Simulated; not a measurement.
Scan of the smearing width.
System: WO2 (P2_1/c, 6 atoms in the cell).
Method: DFT PBEsol, scalar-relativistic, plane waves, PAW; cutoff 420 eV, 7×4×4 k-mesh, Gaussian smearing.
ΔE is the free energy less its value at the smallest setting, 0.01 eV.
Dashed lines or grey bands mark the tolerance: 1 meV/atom, 0.005 eV/Å and 0.1 GPa.
On logarithmic panels, open markers lie below the reference value and filled ones above.
The atoms sit off their equilibrium sites.
Values: 0.4 eV, 0.2 eV, 0.1 eV, 0.05 eV and 0.01 eV.

### How do the results converge (to 1 meV/atom, 0.005 eV/Å and 0.1 GPa)?

The free energy is within 1 meV/atom of the smallest setting's value from 0.05 eV down. It is off by 33 meV/atom at 0.4 eV, 8.1 meV/atom at 0.2 eV and 2.3 meV/atom at 0.1 eV (always below it). The largest force at the last setting but one, 0.05 eV, is still more than 0.005 eV/Å from the smallest setting's value, so the scan doesn't show it converged. It is 0.164 eV/Å at 0.4 eV, 0.275 eV/Å at 0.1 eV, 0.285 eV/Å at 0.05 eV and 0.296 eV/Å at 0.01 eV. The pressure is within 0.1 GPa of the smallest setting's value from 0.1 eV down. It is −25.17 GPa at 0.4 eV, −25.72 GPa at 0.2 eV and −25.88 GPa at 0.01 eV. The free energy falls with the width because it holds the −TS term of the fractional occupations.

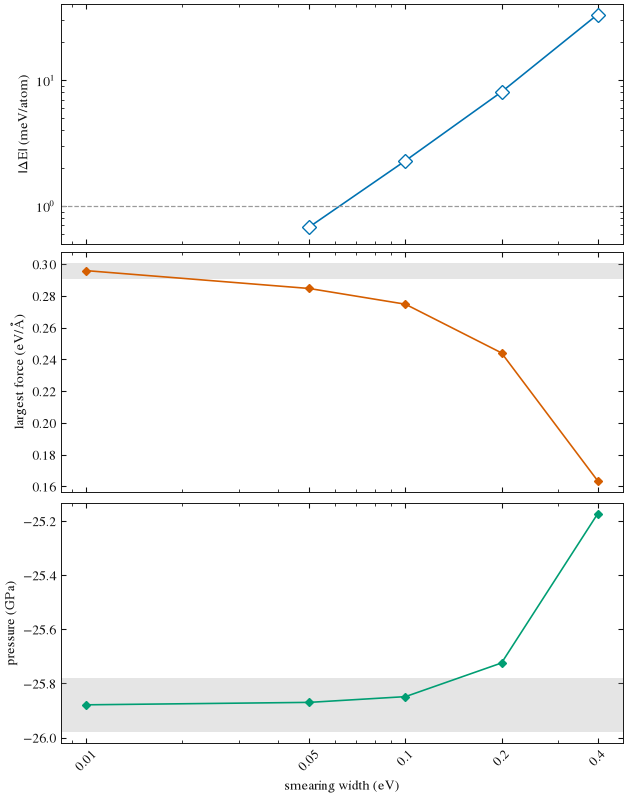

Run times: 5 timed runs behind this (PBEsol single point; inputs of 6 atoms) needed 5.5 to 8 s of wall time each (median 6.1 s), on one thread of Intel Xeon at 2.7 GHz. Launch command: `dft run input.yaml --threads 1 --pin off --max-ram 2560MiB --backend cpu --events-out ev --progress --plain --runs-dir out`. The hosts were shared with other jobs. The program was a development build.
